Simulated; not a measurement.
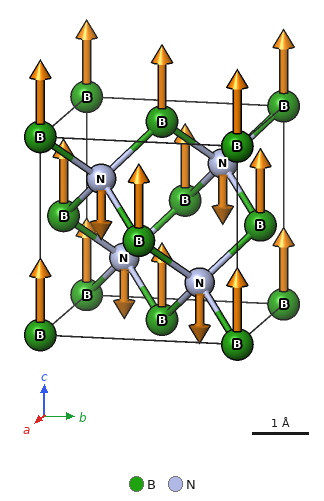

The lowest optical mode of solid BN relaxed at −1 GPa, space group F-43m (No. 216), at the zone centre. The orange arrows give the relative displacements of the atoms. Style: ball-and-stick. Shown: the conventional cell (4 times the calculation's cell), slightly off an axis. Lengths and directions refer to the drawn axes.

All numbers below come from DFT PBE, scalar-relativistic, plane waves, PAW.

Input
```yaml
crystal:
  lattice:
    - [0.0, 1.8139785461, 1.8139785461]
    - [1.8139785461, 0.0, 1.8139785461]
    - [1.8139785461, 1.8139785461, 0.0]
  atoms:
    - { symbol: B, position: [0.0, 0.0, 0.0] }
    - { symbol: "N", position: [0.75, 0.75, 0.75] }
basis:
  ecutwfc: 420
kpoints:
  mp_grid: { grid: [12, 12, 12] }
hamiltonian:
  xc: pbe
scf:
  occupations: { method: fixed }
output:
  eigenvalues: true
phonons:
  method: dfpt
  dielectric: true
  rigid_motions: translations
  eigenvectors: true
```

Command:
```bash
dft run input.yaml --threads 1 --pin off --max-ram 3072MiB --backend cpu --events-out ev --progress --plain --runs-dir out
```

Frequencies are those without the non-analytic (LO–TO) term.

Is the structure stable against all modes at this point?

Answer. Yes: this softest mode has a real frequency, and so have all others here. That speaks for this wave vector alone: the rest of the zone isn't judged here. This is the T₂ mode (triply degenerate; one member of the set is drawn) at 1023 cm⁻¹, the only optical level, infrared- and Raman-active by symmetry. The B sublattice moves against the N sublattice, along c; the kinetic energy is shared as B 56 %, N 44 %. Its infrared intensity is 42 (D/Å)²/amu for the set. The value is the transverse one; the longitudinal partner lies at 1258 cm⁻¹.

The PBE phonon run behind this took 9.6 s on one thread of Arm Neoverse V2, with a peak memory of 0.37 GiB. The host was shared, and the program was a development build.
